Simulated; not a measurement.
Consider Cs₂NaBiBr₆.

Space group Fm-3m. The cell comes from a database of computed structures, not from a measurement.

The calculation's input:

```
crystal:
  lattice:
    - [0.0, 5.825071, 5.825071]
    - [5.825071, 0.0, 5.825071]
    - [5.825071, 5.825071, 0.0]
  atoms:
    - { symbol: Cs, position: [0.75, 0.75, 0.75] }
    - { symbol: Cs, position: [0.25, 0.25, 0.25] }
    - { symbol: Na, position: [0.5, 0.5, 0.5] }
    - { symbol: Bi, position: [0.0, 0.0, 0.0] }
    - { symbol: Br, position: [0.75344, 0.24656, 0.24656] }
    - { symbol: Br, position: [0.24656, 0.24656, 0.75344] }
    - { symbol: Br, position: [0.24656, 0.75344, 0.75344] }
    - { symbol: Br, position: [0.24656, 0.75344, 0.24656] }
    - { symbol: Br, position: [0.75344, 0.24656, 0.75344] }
    - { symbol: Br, position: [0.75344, 0.75344, 0.24656] }
basis:
  ecutwfc: 420
  fft_grid_basis: typed
kpoints:
  mp_grid: { grid: [4, 4, 4] }
hamiltonian:
  xc: pbe
scf:
  occupations: { method: gaussian, width: 0.05 }
output:
  forces: true
  stress: true
  eigenvalues: true
  bader: true
  write_density: true
  volumetric_format: npy
  elf: true
```

Run with:

```sh
dft run input.yaml --threads 2 --pin off --max-ram 4096MiB --backend cpu --events-out ev --progress --plain --runs-dir out
```

The picture shows the conventional cell (a = 11.65 Å, b = 11.65 Å, c = 11.65 Å, α = 90.00°, β = 90.00°, γ = 90.00°).

All numbers below come from an electronic-structure code, DFT PBE, scalar-relativistic, plane waves, PAW.

**What will a map of ρ − Σ ρ(atoms) show?**

Bi–Br (2.87 Å): Δρ is +0.03 e/Å³ at the midpoint. Br–Na (2.95 Å): Δρ is +0.006 e/Å³ at the midpoint, so little or no bond charge builds up halfway. Over the whole cell, outside the masked cores, the largest gain, 0.05 e/Å³, lies 1.2 Å from a bromine nucleus and 1.7 Å from a bismuth one, and the largest loss, 0.06 e/Å³, lies 1.2 Å from a bismuth nucleus. The rearranged charge, half the integral of |Δρ|, is about 0.17 e an atom. Bader charges: Cs +0.88, Na +0.86, Bi +1.46 and Br −0.68 e.

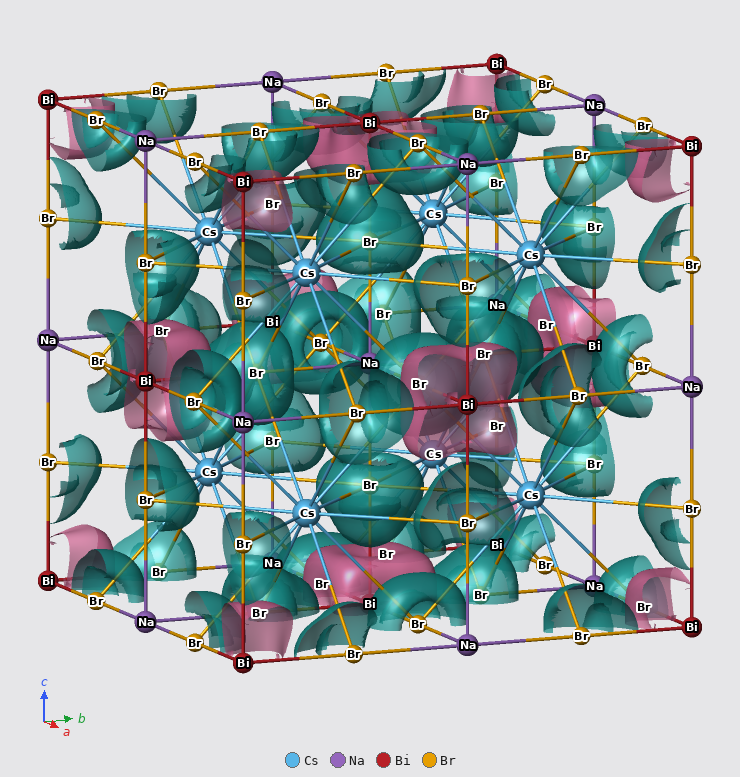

Computed deformation density: teal surfaces at +0.02 and pink ones at −0.02 e/Å³, in the conventional cell seen at an oblique angle (the regions close to the nuclei are left out).

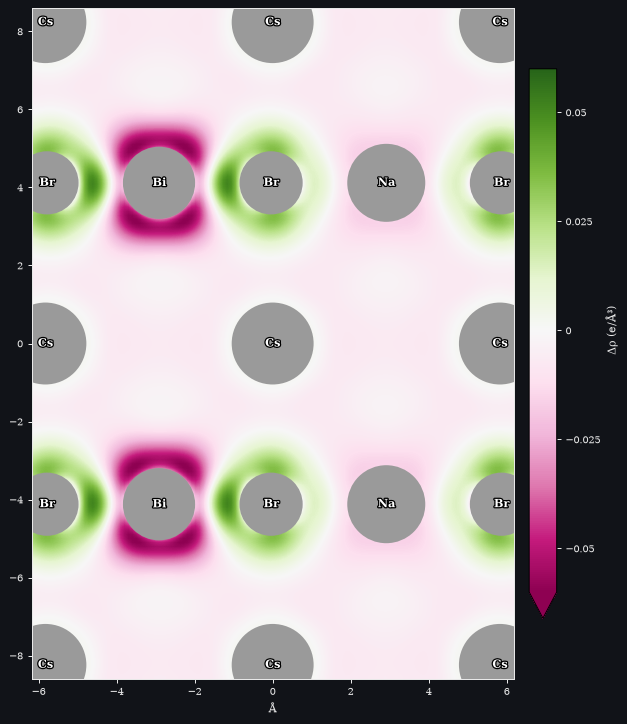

Computed deformation density: a map on the (110) plane of the conventional cell, with grey discs over the atomic cores.

Cores are masked to 1.0 Å (Cs), 1.0 Å (Na), 0.9 Å (Bi) and 0.8 Å (Br).

In a PAW calculation such maps are meaningful between the atoms, not at the nuclei.

Cost of the run: 28 s on 2 threads of Arm Neoverse V2 (shared host), peak memory 0.75 GiB.
